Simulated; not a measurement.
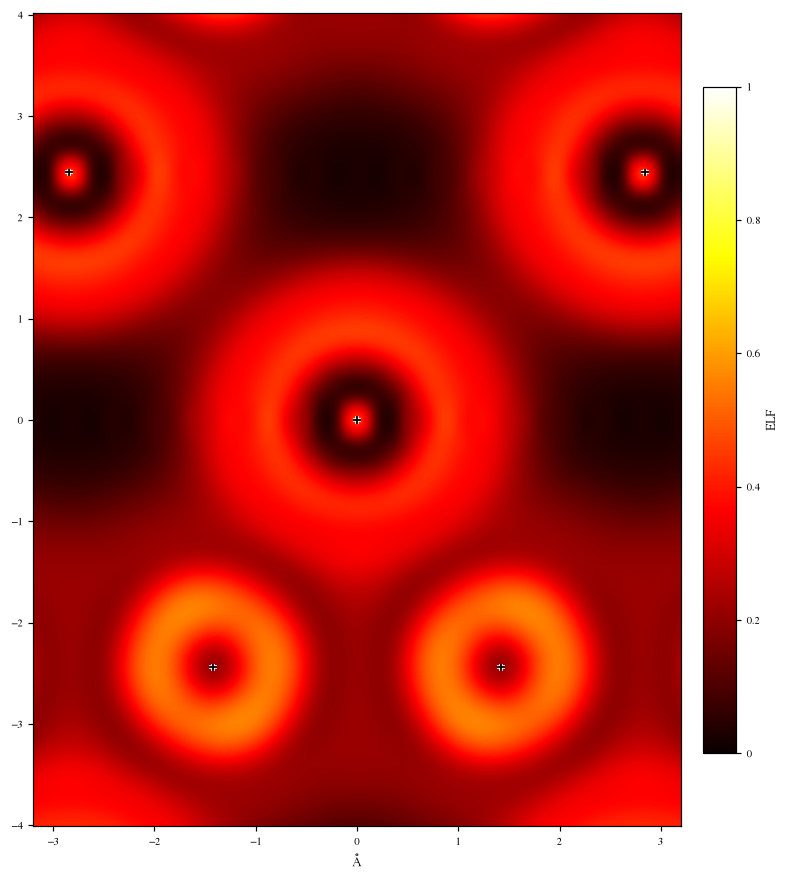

The ELF on a plane through atoms (crosses mark nuclei in the plane).

Computed with DFT PBEsol, scalar-relativistic, plane waves, PAW.

Candidates:
A. BiPd, a = 4.23 Å, b = 4.23 Å, c = 5.69 Å, α = 90.00°, β = 90.00°, γ = 120.00°. Space group P6₃/mmc.
B. InAg$_{3}$, a = 4.05 Å, b = 4.05 Å, c = 4.05 Å, α = 90.00°, β = 90.00°, γ = 90.00°. Space group Pm-3m; changed on purpose from its base cell (volume × 0.94); computed pressure about 8 GPa in this cell.

Which candidate gave the map?

Answer. Candidate A: BiPd on the (110) plane of the conventional cell, which holds Bi and Pd. Bi–Pd (2.83 Å): the ELF is about 0.30 at the midpoint; no shared electron pair shows on this line. Pd–Pd (2.85 Å): the ELF is about 0.20 at the midpoint (no shared electron pair shows on this line).

Of two timed runs behind this (PBEsol single point; inputs of 4 atoms), the shorter took 24 s of wall time and the longer 42 s, on one thread of Intel Xeon at 2.5 GHz (Skylake/Cascade Lake). The hosts were shared, and the program was a development build.
